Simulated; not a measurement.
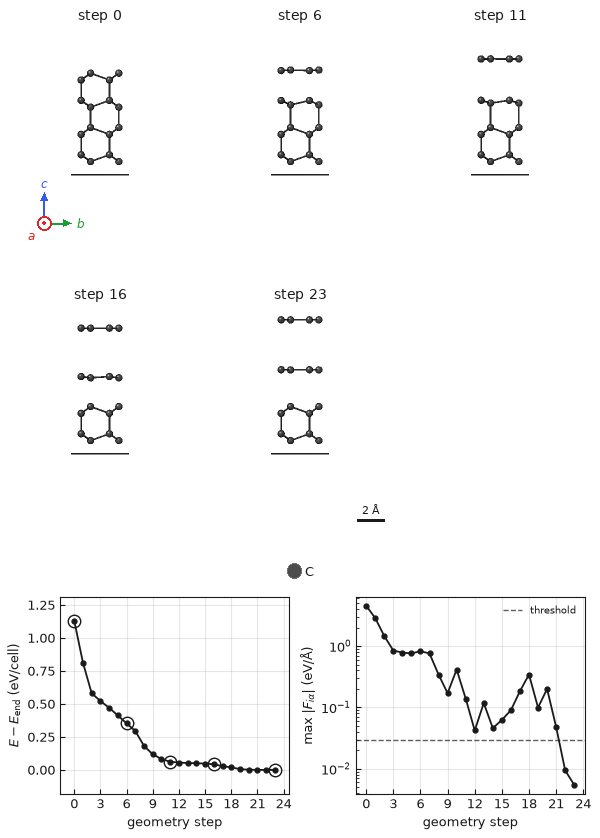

Frames of a constrained relaxation of a slab of composition C (cut from the P6_3/mmc phase), marked on the history of the run. A ball-and-stick model of the 3 × 2 repeat of the cell, outlined in the plane, without the vacuum, seen along the a axis.

Case: clean slab, lower half held. The slab is the (0 0 1) face of C. 4 atoms are held fixed.

Level of theory: DFT PBEsol, scalar-relativistic, plane waves, PAW.

Input file:
```yaml
crystal:
  lattice:
    - [2.4988149563, 0.0, 0.0]
    - [-1.2494074781, 2.1640372315, 0.0]
    - [0.0, 0.0, 23.763868273]
  atoms:
    - { symbol: C, position: [0.3333333333, 0.6666666667, 0.3576858743] }
    - { symbol: C, position: [0.6666666667, 0.3333333333, 0.3796778648] }
    - { symbol: C, position: [0.6666666667, 0.3333333333, 0.4452312946] }
    - { symbol: C, position: [0.3333333333, 0.6666666667, 0.4672232851] }
    - { symbol: C, position: [0.3333333333, 0.6666666667, 0.5327767149] }
    - { symbol: C, position: [0.6666666667, 0.3333333333, 0.5547687054] }
    - { symbol: C, position: [0.6666666667, 0.3333333333, 0.6203221352] }
    - { symbol: C, position: [0.3333333333, 0.6666666667, 0.6423141257] }
basis:
  ecutwfc: 420
kpoints:
  mp_grid: { grid: [12, 12, 1] }
hamiltonian:
  xc: pbesol
scf:
  occupations: { method: gaussian, width: 0.05 }
output:
  forces: true
  eigenvalues: true
  write_density: true
  write_potential: true
  elf: true
  volumetric_format: npy
relax:
  adjacent_minimum: "off"
  f_tol: 0.03
  max_steps: 70
  constraints: [{ sites: [0, 1, 2, 3] }]
efield:
  axis: 3
  dipole_correction: true
  ramp_width: 0.04
```

Run as
```bash
dft run input.yaml --threads 2 --pin off --max-ram 5120MiB --backend cpu --events-out ev --progress --plain --runs-dir out
```

> Describe the path.

Over 23 geometry steps the energy falls by 1.131 eV per cell of the calculation. Largest force component left free by the constraints: 4.5 eV/Å at the start, 0.0055 eV/Å at the end. The largest move is that of C7, 3.00 Å along the normal (+c). The cell doesn't change. Among the contacts that change: C6–C7 1.558 → 3.818 Å, C4–C5 1.558 → 2.804 Å, C5–C6 1.534 → 1.443 Å. Near contacts open, among them: C4–C5 (1.56 → 2.80 Å), C6–C7 (1.56 → 3.82 Å). Among the angles between lasting bonds that change: C8–C7–C8 109.0° → 120.0°. From step 0 to 6: C7 moves most (0.72 Å), energy −0.779 eV per cell of the calculation. From step 6 to 11: C7 moves most (0.89 Å), energy −0.291 eV per cell of the calculation. From step 11 to 16: C atoms move most (0.76 Å), energy −19.4 meV per cell of the calculation. From step 16 to 23: C atoms move most (0.64 Å), energy −42.8 meV per cell of the calculation.

```csv
step,"E − E(0), meV/atom","largest force component, eV/Å"
0,0.00,4.5392
1,-39.76,2.8486
2,-68.85,1.4518
3,-76.09,0.8445
4,-82.58,0.7823
5,-89.78,0.7587
6,-97.32,0.8224
7,-104.55,0.7587
8,-118.67,0.3429
9,-126.61,0.1707
10,-131.09,0.4141
11,-133.64,0.1397
12,-134.40,0.0422
13,-134.92,0.1178
14,-135.06,0.0459
15,-135.38,0.0626
16,-136.07,0.0900
17,-137.83,0.1842
18,-138.99,0.3439
19,-140.64,0.0994
20,-141.24,0.2003
21,-141.38,0.0482
22,-141.41,0.0094
23,-141.43,0.0055
```

Time and hardware: a run of the PBEsol relaxation behind this (8 atoms in its input) took 4.2 min of wall time on 2 threads of AMD EPYC (Zen 3), with a peak memory of 0.38 GiB. The host was shared, so the time is rough. The program was a development build.
